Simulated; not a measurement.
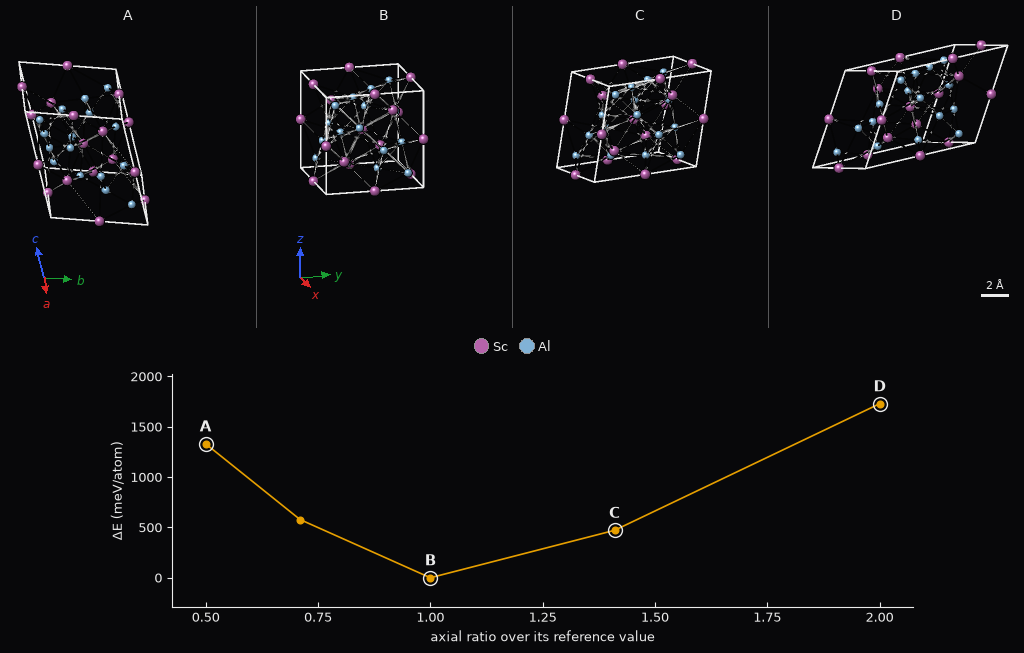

A scan of crystalline ScAl₂ (Fd-3m): the ratio of the cell's length along [111] to its lengths across, counted as 1 for the reference, is changed at fixed volume (a trigonal path), with the atoms kept at their fractional coordinates. x, y and z are the Cartesian axes of the input. The lettered frames are marked on the plot. A ball-and-stick model of the conventional cell (4 times the calculation's cell), seen slightly off an axis. Lengths and directions refer to the drawn axes.

Level of theory: DFT PBE, scalar-relativistic, plane waves, PAW. (plane-wave cutoff 420 eV; k-point mesh 12 × 12 × 12; occupations gaussian; smearing width 0.15 eV; no spin polarisation). Energies (free energies at the smearing named) are counted from the relaxed crystal.

### Describe the profile.

Of the computed points the lowest is at the relative ratio 1.00, 0 meV/atom. The end points stand at 1330 meV/atom (0.50) and 1729 meV/atom (2.00). The distortion takes the space group from Fd-3m to R-3m. At the relative ratio 2.00 the cell of the drawing goes a 7.587 → 8.516 Å, b 7.587 → 8.516 Å, c 7.587 → 8.516 Å, α 90.0° → 60.0°, β 90.0° → 60.0°, γ 90.0° → 60.0°.

Cost: 5 of the runs behind this (PBE single point; inputs of 6 atoms) needed 9.8 to 28 s of wall time each (median 25 s), on one thread of Arm Neoverse V1. Launch command: `dft run input.yaml --threads 1 --pin off --max-ram 2560MiB --backend cpu --events-out ev --progress --plain --runs-dir out`. The hosts were shared, so the times are rough. The program was a development build.
